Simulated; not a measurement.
# Two runs on MnPt

System: MnPt (P4/mmm, 4 atoms in the cell).
Method of run 1: DFT LDA, scalar-relativistic, plane waves, PAW, spin-polarised.

The structure derives from an entry of the Crystallography Open Database. Text and figures count atoms from 1; the logs count them from 0 in places.

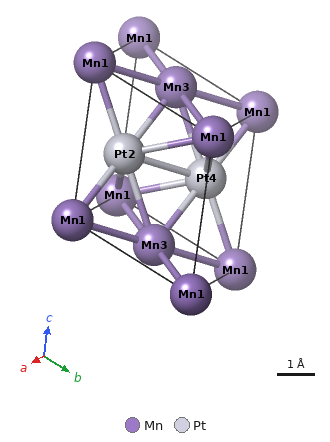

Fig. 1: The structure (ball-and-stick view of the reduced cell, seen slightly off an axis; atoms are numbered from 1 in the order of the input). Near neighbours in the crystal (not all of them lie inside the picture): Mn has 4 Mn at 2.76 Å and 8 Pt at 2.64 Å; Pt has 8 Mn at 2.64 Å and 4 Pt at 2.76 Å.

### Input, run 1
```yaml
crystal:
  lattice:
    - [-2.7618001113, 0.0, 3.5661764729]
    - [2.7618001113, 0.0, 3.5661764729]
    - [0.0, 2.7618001113, -3.5661764729]
  atoms:
    - { symbol: Mn, position: [0.0, 0.0, 0.0], spin: 3.5 }
    - { symbol: Pt, position: [0.25, 0.75, 0.5] }
    - { symbol: Mn, position: [0.5, 0.5, 0.0], spin: 3.5 }
    - { symbol: Pt, position: [0.75, 1.25, 0.5] }
basis:
  ecutwfc: 420
  ecutrho_ratio: 4
kpoints:
  mp_grid: { grid: [12, 12, 12] }
hamiltonian:
  xc: lda
scf:
  occupations: { method: gaussian, width: 0.05 }
  lower_state_search: "off"
output:
  forces: true
  stress: true
  eigenvalues: true
  populations: true
magnetization:
  spin_polarized: true
```

Launched with:
```bash
dft run input.yaml --threads 2 --pin off --max-ram 5120MiB --backend cpu --events-out ev --progress --plain --runs-dir out
```

Hardware: 2 threads of Intel Xeon (Granite Rapids), 16 GiB of memory available, shared host.

### Output, shortened to warnings, some set-up lines, iterations and results (run 1)
```
Basis set: ecut = 420 eV, 1071 PW (Γ)
Symmetry: 32 space group operations
k-points: 163 of 1728
Initial density: superposition of atomic densities (chi_scale 0.1, normalization cell)
[...]
SCF iter   1: F=—  HF=-32177.492728 eV  |F-HF|=—  |Δ(HF+E_count)|=         —  Δρ=1.56e-1 (↑8.99e-2 ↓1.56e-1)  dr2=4.61e1  dr2_m=1.57e0  M=4.688 μB ∫|m|=4.994 μB  β_m=0.30  …
SCF iter   2: F=—  HF=-32173.607913 eV  |F-HF|=—  |Δ(HF+E_count)|=    3.88e0  Δρ=6.91e-2 (↑6.91e-2 ↓3.60e-2)  dr2=3.40e0  dr2_m=3.42e-1  M=6.477 μB ∫|m|=6.531 μB  β_m=0.30  …
SCF iter   3: F=—  HF=-32173.003470 eV  |F-HF|=—  |Δ(HF+E_count)|=   6.04e-1  Δρ=2.48e-2 (↑2.31e-2 ↓2.48e-2)  dr2=8.21e-1  dr2_m=8.63e-2  M=6.618 μB ∫|m|=6.691 μB  β_m=0.30  …
SCF iter   4: F=—  HF=-32172.837391 eV  |F-HF|=—  |Δ(HF+E_count)|=   1.66e-1  Δρ=1.19e-2 (↑1.19e-2 ↓1.10e-2)  dr2=4.41e-2  dr2_m=4.39e-2  M=6.996 μB ∫|m|=7.063 μB  β_m=0.30  …
SCF iter   5: F=—  HF=-32172.858275 eV  |F-HF|=—  |Δ(HF+E_count)|=   2.09e-2  Δρ=1.13e-2 (↑9.99e-3 ↓1.13e-2)  dr2=1.17e-1  dr2_m=3.24e-2  M=7.102 μB ∫|m|=7.168 μB  β_m=0.30  …
SCF iter   6: F=—  HF=-32172.851086 eV  |F-HF|=—  |Δ(HF+E_count)|=   7.19e-3  Δρ=6.89e-3 (↑6.89e-3 ↓6.07e-3)  dr2=3.78e-3  dr2_m=1.95e-2  M=7.086 μB ∫|m|=7.160 μB  β_m=0.35  …
SCF iter   7: F=—  HF=-32172.854280 eV  |F-HF|=—  |Δ(HF+E_count)|=   3.19e-3  Δρ=5.18e-3 (↑5.18e-3 ↓5.15e-3)  dr2=1.41e-3  dr2_m=1.27e-2  M=7.128 μB ∫|m|=7.204 μB  β_m=0.25  …
SCF iter   8: F=—  HF=-32172.857372 eV  |F-HF|=—  |Δ(HF+E_count)|=   3.09e-3  Δρ=3.64e-3 (↑3.64e-3 ↓3.46e-3)  dr2=5.31e-4  dr2_m=6.00e-3  M=7.179 μB ∫|m|=7.259 μB  β_m=0.63  …
SCF iter   9: F=—  HF=-32172.859851 eV  |F-HF|=—  |Δ(HF+E_count)|=   2.48e-3  Δρ=7.71e-4 (↑2.87e-4 ↓7.71e-4)  dr2=2.34e-4  dr2_m=1.23e-4  M=7.288 μB ∫|m|=7.374 μB  β_m=0.72  …
SCF iter  10: F=—  HF=-32172.859864 eV  |F-HF|=—  |Δ(HF+E_count)|=   1.33e-5  Δρ=1.96e-4 (↑1.96e-4 ↓8.33e-5)  dr2=8.14e-6  dr2_m=8.38e-6  M=7.305 μB ∫|m|=7.391 μB  β_m=0.79  …
SCF iter  11: F=—  HF=-32172.859864 eV  |F-HF|=—  |Δ(HF+E_count)|=   4.71e-8  Δρ=3.74e-5 (↑3.74e-5 ↓3.44e-5)  dr2=1.08e-6  dr2_m=3.64e-7  M=7.309 μB ∫|m|=7.395 μB  β_m=0.89  …
SCF iter  12: F=—  HF=-32172.859864 eV  |F-HF|=—  |Δ(HF+E_count)|=   3.37e-8  Δρ=1.28e-5 (↑9.16e-6 ↓1.28e-5)  dr2=2.49e-7  dr2_m=6.35e-9  M=7.308 μB ∫|m|=7.394 μB  β_m=0.95  …
SCF iter  13: F=-32172.859864 eV  HF=-32172.859864 eV  |F-HF|=7.73e-8  |Δ(HF+E_count)|=   4.42e-8  Δρ=7.48e-6 (↑7.48e-6 ↓4.49e-6)  dr2=8.50e-8  dr2_m=1.50e-9  M=7.308 μB …
SCF 1 converged in 13 iterations: F = -32172.859864 eV  dr2 = 8.50e-8
SCF converged after 13 iterations
Magnetization: 7.3077 μB (36.6538 up, 29.3462 down)
Absolute magnetization: 7.3954 μB (∫|ρ↑−ρ↓|, with the PAW one-centre terms)
Spin contamination: 0.1421 ħ² per cell (⟨S²⟩ above its minimum at these occupations)
Per-site moments (μB) at R_I (Å): [(3.236153722954977, 1.0908401317577063), (0.3164756402159675, 1.0908401317577063), (3.236153722954977, 1.0908401317577063), (0.3164756402159675, 1.0908401317577063)]
Free energy (F): -32172.859864 eV
Harris-Foulkes:  -32172.859864 eV  (|F-HF|=7.73e-8)
Internal energy: -32172.853292 eV  (E = F + TS)
E sigma→0 (E₀):  -32172.856578 eV
Entropy (-TS):   -0.006572 eV (-1.643 meV/atom)
Fermi energy:    20.890084 eV
--- Per-component energies (eV) ---
  E_band       = -650.379549
  E_kinetic    = 1888.351499
  E_local      = -6349.499358  (includes V_loc(G=0)·N_el)
  E_nonlocal   = 911.098877
  E_hartree    = 2495.728104
  E_xc         = -748.802587
  E_vxc        = -898.966284  (∫ρ·V_xc dr)
  E_paw        = -20843.826878  (= ΣΔE_a)
  E_vpaw       = -1192.832835  (= ΣTr[D̂ρ^β])
  E_aug_tail   = 0.000268  (compensation charges beyond the density's cutoff)
  E_ewald      = -9527.598863
  E_core_change = 1.695645  (= ΣΔE_core)
  E_smearing   = -0.006572  (= −TS)
  E_closure    = 0.000000  (closes the sum)
  Σ components = -32172.859864   (vs F -32172.859864, Δ=0.00e0)
--- Forces (eV/Å), atoms counted from 1 ---
  atom   1  Mn     0.00000000     0.00000000     0.00000000
  atom   2  Pt     0.00000000     0.00000000    -0.00000000
  atom   3  Mn     0.00000000     0.00000000    -0.00000000
  atom   4  Pt     0.00000000     0.00000000     0.00000000
  max |Σ_I F_I| component: 2.68e-29 eV/Å
--- Stress (GPa, compression-positive) ---
        0.287234       0.000000       0.000000
        0.000000       0.287234      -0.000000
        0.000000      -0.000000      -0.033820
  P = ⅓ Tr σ = 0.1802 GPa (1.802 kbar)
--- Löwdin populations: 4 sites ---
  site symbol       q [e]    m [muB]
     0     Mn     14.6298     3.3814
     1     Pt     17.9991     0.3125
     2     Mn     14.6298     3.3814
     3     Pt     17.9991     0.3125
  spilling = 0.011247 (of n_electrons = 66.000000)
```

Run 2 used a changed input.

### The two runs side by side

| quantity | run 1 | run 2 |
| --- | --- | --- |
| outcome | converged | converged |
| free energy per atom (eV) | −8043.2150 | −8043.3820 |
| energy per atom, smearing taken to zero (eV) | −8043.2141 | −8043.3817 |
| gap on the mesh (eV) | 0.00 | 0.00 |
| net moment of the cell (μB) | 7.31 | 0.00 |
| absolute moment of the cell (μB) | 7.40 | 6.91 |
| pressure (GPa) | 0.18 | −2.78 |
| largest force (eV/Å) | 0.000 | 0.000 |
| SCF iterations | 13 | 11 |
| irreducible k-points | 163 | 163 |
| plane waves at Γ | 1071 | 1071 |
| wall time (shared host) | 14 s | 7.8 s |

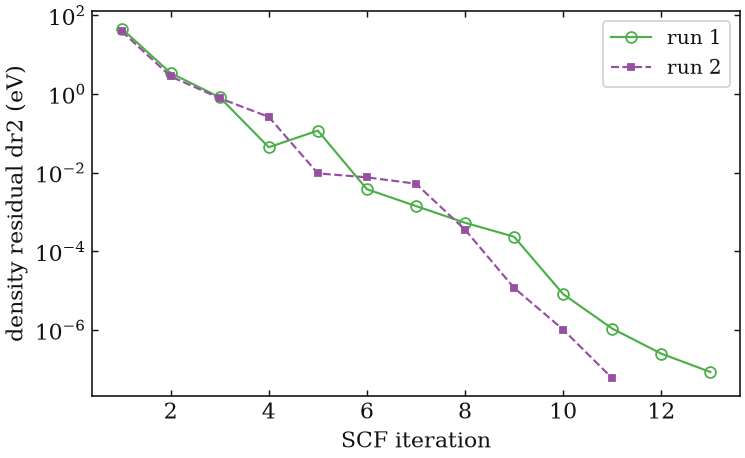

Fig. 2: Convergence of the two runs: density residual dr2 against the SCF iteration. Run 1 takes 13 iterations in all, and run 2 takes 11.

Which change of the input explains these differences?

The change (lines with − go, lines with + come):
```diff
-    - { symbol: Mn, position: [0.5, 0.5, 0.0], spin: 3.5 }
+    - { symbol: Mn, position: [0.5, 0.5, 0.0], spin: -3.5 }
```

With the same functional and potentials, run 2 lies 167.0 meV per atom lower. The net moment of the cell goes from 7.31 to 0.00 μB. The pressure goes from 0.18 to −2.78 GPa. The SCF takes 11 iterations against 13. On the same kind of shared host run 2 took about 0.56 times as long.

### Output, shortened to warnings, some set-up lines, iterations and results (run 2)
```
Basis set: ecut = 420 eV, 1071 PW (Γ)
Symmetry: 16 space group operations
k-points: 163 of 1728
Initial density: superposition of atomic densities (chi_scale 0.1, normalization cell)
[...]
SCF iter   1: F=—  HF=-32177.773762 eV  |F-HF|=—  |Δ(HF+E_count)|=         —  Δρ=1.14e-1 (↑1.14e-1 ↓1.14e-1)  dr2=3.94e1  dr2_m=8.44e-1  M=0.000 μB ∫|m|=5.403 μB  β_m=0.30  …
SCF iter   2: F=—  HF=-32174.236971 eV  |F-HF|=—  |Δ(HF+E_count)|=    3.54e0  Δρ=4.66e-2 (↑4.66e-2 ↓4.66e-2)  dr2=2.79e0  dr2_m=1.13e-1  M=0.000 μB ∫|m|=6.413 μB  β_m=0.30  …
SCF iter   3: F=—  HF=-32173.688645 eV  |F-HF|=—  |Δ(HF+E_count)|=   5.48e-1  Δρ=2.03e-2 (↑2.03e-2 ↓2.03e-2)  dr2=7.79e-1  dr2_m=1.07e-2  M=0.000 μB ∫|m|=6.569 μB  β_m=0.30  …
SCF iter   4: F=—  HF=-32173.562056 eV  |F-HF|=—  |Δ(HF+E_count)|=   1.27e-1  Δρ=1.28e-2 (↑1.28e-2 ↓1.28e-2)  dr2=2.61e-1  dr2_m=5.85e-3  M=0.000 μB ∫|m|=6.658 μB  β_m=0.51  …
SCF iter   5: F=—  HF=-32173.523684 eV  |F-HF|=—  |Δ(HF+E_count)|=   3.84e-2  Δρ=6.24e-3 (↑6.24e-3 ↓6.24e-3)  dr2=9.56e-3  dr2_m=1.39e-2  M=0.000 μB ∫|m|=6.805 μB  β_m=0.76  …
SCF iter   6: F=—  HF=-32173.528703 eV  |F-HF|=—  |Δ(HF+E_count)|=   5.02e-3  Δρ=2.20e-3 (↑2.20e-3 ↓2.20e-3)  dr2=7.57e-3  dr2_m=6.52e-4  M=0.000 μB ∫|m|=6.865 μB  β_m=0.67  …
SCF iter   7: F=—  HF=-32173.528296 eV  |F-HF|=—  |Δ(HF+E_count)|=   4.06e-4  Δρ=1.78e-3 (↑1.78e-3 ↓1.78e-3)  dr2=5.22e-3  dr2_m=4.30e-4  M=0.000 μB ∫|m|=6.876 μB  β_m=0.71  …
SCF iter   8: F=—  HF=-32173.527920 eV  |F-HF|=—  |Δ(HF+E_count)|=   3.76e-4  Δρ=7.28e-4 (↑7.28e-4 ↓7.28e-4)  dr2=3.54e-4  dr2_m=1.47e-4  M=0.000 μB ∫|m|=6.889 μB  β_m=0.82  …
SCF iter   9: F=—  HF=-32173.527880 eV  |F-HF|=—  |Δ(HF+E_count)|=   4.00e-5  Δρ=1.68e-4 (↑1.68e-4 ↓1.68e-4)  dr2=1.17e-5  dr2_m=1.10e-5  M=0.000 μB ∫|m|=6.894 μB  β_m=0.91  …
SCF iter  10: F=—  HF=-32173.527878 eV  |F-HF|=—  |Δ(HF+E_count)|=   2.68e-6  Δρ=3.58e-5 (↑3.58e-5 ↓3.58e-5)  dr2=1.02e-6  dr2_m=4.41e-7  M=0.000 μB ∫|m|=6.895 μB  β_m=0.96  …
SCF iter  11: F=-32173.527877 eV  HF=-32173.527877 eV  |F-HF|=4.71e-8  |Δ(HF+E_count)|=   2.08e-7  Δρ=5.85e-6 (↑5.85e-6 ↓5.85e-6)  dr2=5.90e-8  dr2_m=5.12e-9  M=0.000 μB …
SCF 1 converged in 11 iterations: F = -32173.527877 eV  dr2 = 5.90e-8
SCF converged after 11 iterations
Magnetization: 0.0000 μB (33.0000 up, 33.0000 down)
Absolute magnetization: 6.9120 μB (∫|ρ↑−ρ↓|, with the PAW one-centre terms)
Spin contamination: 3.4813 ħ² per cell (⟨S²⟩ above its minimum at these occupations)
Per-site moments (μB) at R_I (Å): [(3.2562647808884533, 1.0908401317577063), (-3.333558911927258e-17, 1.0908401317577063), (-3.2562647808884533, 1.0908401317577063), (3.333558911927252e-17, 1.0908401317577063)]
Free energy (F): -32173.527877 eV
Harris-Foulkes:  -32173.527877 eV  (|F-HF|=4.71e-8)
Internal energy: -32173.525692 eV  (E = F + TS)
E sigma→0 (E₀):  -32173.526785 eV
Entropy (-TS):   -0.002186 eV (-0.546 meV/atom)
Fermi energy:    20.820474 eV
--- Per-component energies (eV) ---
  E_band       = -652.849876
  E_kinetic    = 1887.884712
  E_local      = -6346.624415  (includes V_loc(G=0)·N_el)
  E_nonlocal   = 909.529497
  E_hartree    = 2493.670384
  E_xc         = -748.985623
  E_vxc        = -899.204458  (∫ρ·V_xc dr)
  E_paw        = -20843.097296  (= ΣΔE_a)
  E_vpaw       = -1191.762673  (= ΣTr[D̂ρ^β])
  E_aug_tail   = 0.000267  (compensation charges beyond the density's cutoff)
  E_ewald      = -9527.598863
  E_core_change = 1.695645  (= ΣΔE_core)
  E_smearing   = -0.002186  (= −TS)
  E_closure    = -0.000000  (closes the sum)
  Σ components = -32173.527877   (vs F -32173.527877, Δ=0.00e0)
--- Forces (eV/Å), atoms counted from 1 ---
  atom   1  Mn     0.00000000     0.00000000     0.00000000
  atom   2  Pt     0.00000000     0.00000000     0.00000000
  atom   3  Mn     0.00000000    -0.00000000    -0.00000000
  atom   4  Pt     0.00000000     0.00000000    -0.00000000
  max |Σ_I F_I| component: 1.07e-28 eV/Å
--- Stress (GPa, compression-positive) ---
       -4.976097       0.000000       0.000000
        0.000000      -4.976097       0.000000
        0.000000       0.000000       1.617511
  P = ⅓ Tr σ = -2.7782 GPa (-27.782 kbar)
--- Löwdin populations: 4 sites ---
  site symbol       q [e]    m [muB]
     0     Mn     14.6311     3.4833
     1     Pt     18.0135     0.0000
     2     Mn     14.6311    -3.4833
     3     Pt     18.0135     0.0000
  spilling = 0.010771 (of n_electrons = 66.000000)
```

For both runs: Spin–orbit coupling is left out, which matters for Pt.
